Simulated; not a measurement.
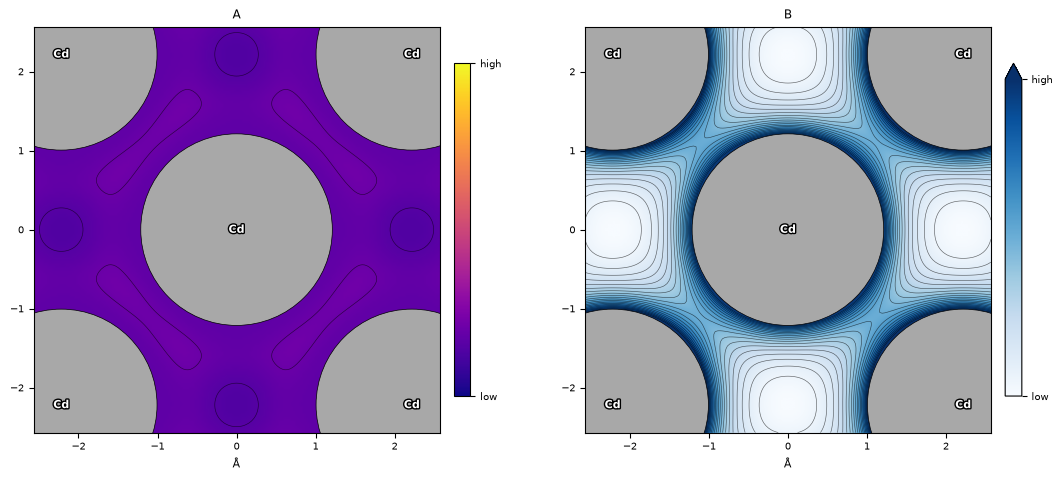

Cd: 2 fields on the (001) plane of the conventional cell, with unlabelled colour scales. Grey discs cover the atomic cores.

Space group Fm-3m; a cell that goes back to a database of computed crystals (as listed there, or changed since), not necessarily the ambient phase.

These are results of Kohn-Sham DFT of a periodic cell, HSE03, built-in PAW accurate, not measurements.

Which field does each panel show? The fields are: electron localisation function and valence pseudo-density.

Answer. Panel A: electron localisation function. Panel B: valence pseudo-density. From the grid: Cd–Cd (3.14 Å): ρ is about 0.15 e/Å³ halfway; the ELF is about 0.20 at the midpoint (no shared electron pair shows on this line).

Run time: a run of the calculation behind this took 52 s (wall time) on one thread of AMD EPYC 7R43 (Zen 3). The host was shared, so the time is rough. The program was a development build.
